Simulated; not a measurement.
## IrO2: band-structure calculation (part 2 of 2)

The same run, continued: IrO2 (P4₂/mnm, 6 atoms in the cell); DFT, PBEsol, PAW with the program's default frozen-core files, scalar-relativistic, no spin polarisation; cutoff 420 eV, 8×8×11 k-mesh, Fermi–Dirac smearing of 0.05 eV. The structure derives from an entry of the Crystallography Open Database. It belongs to a series of runs on one base structure; here: PAW files in place of LAPW.

Geometry of the input (Å; fractional positions):
```
4.4990  0.0000  0.0000
0.0000  4.4990  0.0000
0.0000  0.0000  3.1460
Ir 0.0000  0.0000  0.0000
Ir 0.5000  0.5000  0.5000
O  0.3110  0.3110  0.0000
O  0.1890  0.8110  0.5000
O  0.6890  0.6890  0.0000
O  0.8110  0.1890  0.5000
```

File dos.tsv, continued
```
-6.200000	2.791999e0	3.582345e1
-6.000000	3.345016e0	3.640753e1
-5.800000	5.274758e0	3.727651e1
-5.600000	5.752888e0	3.838269e1
-5.400000	4.467804e0	3.947210e1
-5.200000	5.283661e0	4.037728e1
-5.000000	4.915090e0	4.146204e1
-4.800000	4.328837e0	4.237215e1
-4.600000	3.552931e0	4.315327e1
-4.400000	3.938902e0	4.388539e1
-4.200000	3.414612e0	4.463918e1
-4.000000	3.094872e0	4.528119e1
-3.800000	3.058216e0	4.588889e1
-3.600000	3.387654e0	4.653927e1
-3.400000	2.643987e0	4.717837e1
-3.200000	1.305415e0	4.754826e1
-3.000000	8.203426e-1	4.775876e1
-2.800000	5.785526e-1	4.789224e1
-2.600000	6.941339e-1	4.799531e1
-2.400000	2.491485e0	4.826491e1
-2.200000	3.783174e0	4.896010e1
-2.000000	4.781272e0	4.975987e1
-1.800000	9.055053e0	5.109961e1
-1.600000	6.512909e0	5.282393e1
-1.400000	5.925835e0	5.400330e1
-1.200000	4.251647e0	5.508227e1
-1.000000	2.874894e0	5.577960e1
-0.800000	1.317029e0	5.616716e1
-0.600000	1.419857e0	5.640633e1
-0.400000	2.764695e0	5.682057e1
-0.200000	3.013373e0	5.742782e1
0.000000	3.024374e0	5.802009e1
0.200000	3.076587e0	5.863672e1
0.400000	3.093903e0	5.928059e1
0.600000	1.480540e0	5.975727e1
0.800000	4.610329e-1	5.990699e1
1.000000	2.439405e-1	5.999388e1
1.200000	7.538315e-1	6.002193e1
1.400000	1.538459e0	6.030126e1
1.600000	1.547023e0	6.061043e1
1.800000	1.789318e0	6.093796e1
2.000000	2.241680e0	6.133588e1
2.200000	2.333683e0	6.181960e1
2.400000	2.155731e0	6.226203e1
2.600000	2.129794e0	6.268782e1
2.800000	2.102798e0	6.311380e1
3.000000	1.677520e0	6.348832e1
3.200000	2.225475e0	6.386349e1
3.400000	2.727011e0	6.436205e1
3.600000	2.812374e0	6.492312e1
3.800000	3.181445e0	6.551103e1
4.000000	3.354536e0	6.618538e1
4.200000	3.251431e0	6.682913e1
4.400000	2.566864e0	6.748845e1
4.600000	8.974238e-1	6.776912e1
4.800000	6.466068e-1	6.793409e1
5.000000	6.699654e-2	6.800000e1
5.200000	4.921132e-3	6.800000e1
5.400000	2.950430e-1	6.801256e1
5.600000	4.282208e-1	6.811126e1
5.800000	2.607572e-1	6.817169e1
6.000000	2.747106e-1	6.822479e1
6.200000	2.973541e-1	6.828172e1
6.400000	3.343289e-1	6.834460e1
6.600000	3.750047e-1	6.841558e1
6.800000	4.172403e-1	6.849467e1
7.000000	4.667649e-1	6.858286e1
7.200000	5.031533e-1	6.868067e1
7.400000	5.243524e-1	6.878336e1
7.600000	5.456133e-1	6.889037e1
7.800000	5.773764e-1	6.900236e1
8.000000	6.066356e-1	6.912100e1
```

File populations.tsv
```
# site	symbol	l	j	q
# orbitals = lowdin
# n_electrons = 58.000000
# spilling = 0.004262
0	Ir	0_5S	-	1.990588
0	Ir	0_6S	-	0.536981
0	Ir	1_5P	-	5.993714
0	Ir	2_5D	-	7.085508
1	Ir	0_5S	-	1.990588
1	Ir	0_6S	-	0.536981
1	Ir	1_5P	-	5.993714
1	Ir	2_5D	-	7.085508
2	O	0_2S	-	1.768147
2	O	1_2P	-	4.866662
3	O	0_2S	-	1.768147
3	O	1_2P	-	4.866662
4	O	0_2S	-	1.768147
4	O	1_2P	-	4.866662
5	O	0_2S	-	1.768147
5	O	1_2P	-	4.866662
```

File rho_z.tsv
```
# z_ang	rho[e/angstrom^3]
# format = dft-planar-average/11
# lattice	4.499000000	0.000000000	0.000000000
# lattice	0.000000000	4.499000000	0.000000000
# lattice	0.000000000	0.000000000	3.146000000
# sites	6
# site	77	0.000000000	0.000000000	0.000000000
# site	77	2.249500000	2.249500000	1.573000000
# site	8	1.399189000	1.399189000	0.000000000
# site	8	0.850311000	3.648689000	1.573000000
# site	8	3.099811000	3.099811000	0.000000000
# site	8	3.648689000	0.850311000	1.573000000
0.000000	1.385207e0
0.131083	1.318362e0
0.262167	1.138011e0
0.393250	8.985810e-1
0.524333	6.715985e-1
0.655417	5.155468e-1
0.786500	4.605541e-1
0.917583	5.155468e-1
1.048667	6.715985e-1
1.179750	8.985810e-1
1.310833	1.138011e0
1.441917	1.318362e0
1.573000	1.385207e0
1.704083	1.318362e0
1.835167	1.138011e0
1.966250	8.985810e-1
2.097333	6.715985e-1
2.228417	5.155468e-1
2.359500	4.605541e-1
2.490583	5.155468e-1
2.621667	6.715985e-1
2.752750	8.985810e-1
2.883833	1.138011e0
3.014917	1.318362e0
```

File v_z.tsv
```
# z_ang	v_es[eV]	v_tot[eV]
# format = dft-planar-average/11
# xc	pbesol
# density_cutoff_ev	1680
# datasets	Ir=:simpson_from_first_knot:soft:shift=-882491	O=:simpson_from_first_knot:soft:shift=-234619
# lattice	4.499000000	0.000000000	0.000000000
# lattice	0.000000000	4.499000000	0.000000000
# lattice	0.000000000	0.000000000	3.146000000
# sites	6
# site	77	0.000000000	0.000000000	0.000000000
# site	77	2.249500000	2.249500000	1.573000000
# site	8	1.399189000	1.399189000	0.000000000
# site	8	0.850311000	3.648689000	1.573000000
# site	8	3.099811000	3.099811000	0.000000000
# site	8	3.648689000	0.850311000	1.573000000
0.000000	2.518557e0	-1.102467e1
0.131083	3.020197e0	-1.039392e1
0.262167	4.434988e0	-8.605189e0
0.393250	6.453774e0	-6.030947e0
0.524333	8.770307e0	-3.105122e0
0.655417	1.075470e1	-6.366152e-1
0.786500	1.150007e1	2.941993e-1
0.917583	1.075470e1	-6.366152e-1
1.048667	8.770307e0	-3.105122e0
1.179750	6.453774e0	-6.030947e0
1.310833	4.434988e0	-8.605189e0
1.441917	3.020197e0	-1.039392e1
1.573000	2.518557e0	-1.102467e1
1.704083	3.020197e0	-1.039392e1
1.835167	4.434988e0	-8.605189e0
1.966250	6.453774e0	-6.030947e0
2.097333	8.770307e0	-3.105122e0
2.228417	1.075470e1	-6.366152e-1
2.359500	1.150007e1	2.941993e-1
2.490583	1.075470e1	-6.366152e-1
2.621667	8.770307e0	-3.105122e0
2.752750	6.453774e0	-6.030947e0
2.883833	4.434988e0	-8.605189e0
3.014917	3.020197e0	-1.039392e1
```

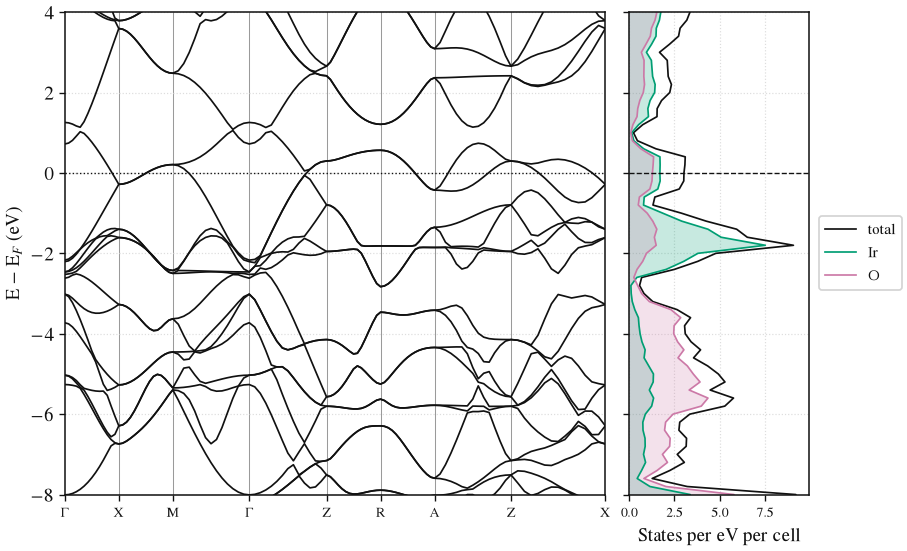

Fig. 1: Band structure along Γ–X–M–Γ–Z–R–A–Z–X and density of states (projected on Löwdin-orthogonalised atomic shells), with energies from the Fermi level. Bands cross the Fermi level: a metal at this level of theory.

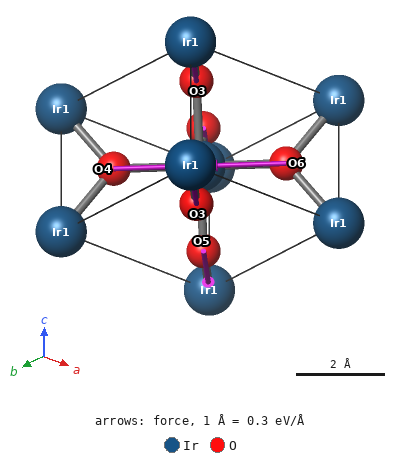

Fig. 2: Forces on the atoms as pink arrows (ball-and-stick view of the cell of the calculation, seen at an oblique angle; atoms are numbered from 1 in the order of the input). The largest act on all 4 O atoms (0.55 eV/Å). The geometry is not a stationary point of this energy.

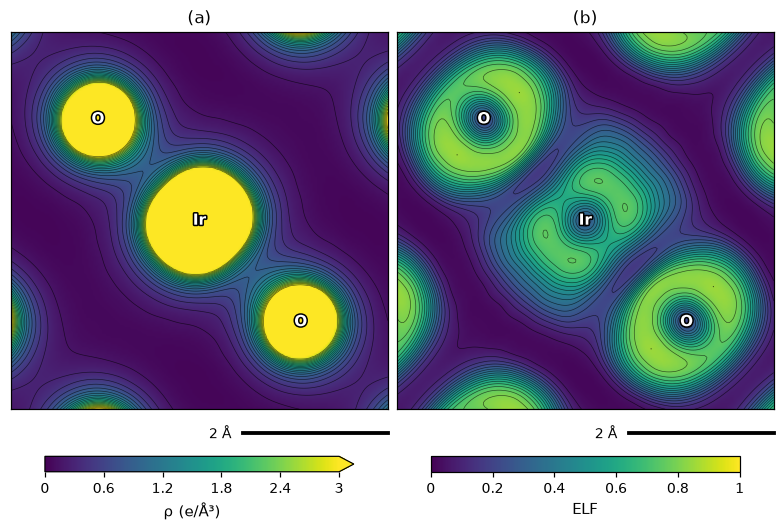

Fig. 3: (a) valence pseudo-density; (b) ELF on the (001) plane of the conventional cell. The section cuts through Ir and O sites. Ir–O (1.98 Å): the density is about 0.93 e/Å³ at the midpoint; the ELF is about 0.20 at the midpoint; a polar contact without a shared pair, in a metal. Away from the nuclei the density in this plane falls to 0.04 e/Å³ at its lowest. The strong features right at Ir lie inside the PAW spheres (semicore, d or f shells) and say nothing about bonding. The plotted fields are those of the smooth pseudo-waves, so they aren't physical inside the PAW spheres.

Summary

- outcome: converged
- space group (tolerance 0.01 Å): P4₂/mnm (136)
- electrons treated: 58
- free energy: −25836.4996 eV
- Fermi energy: 14.487 eV
- pressure: −1.92 GPa
- field gradient V_zz (10²¹ V/m²): Ir −15.37, Ir −15.37, O −9.56, O −9.56, O −9.56, O −9.56
- electronic character: metal
- largest force (length of the vector): 0.547 eV/Å
- hardware: 2 threads of Arm Neoverse V1, 24 GiB of memory available, shared host
- wall time: 36 s (CPU time 71 s)
- peak memory: 0.48 GiB

The program warns: the field gradients leave out spin–orbit coupling. Spin–orbit coupling is left out, which matters for Ir.
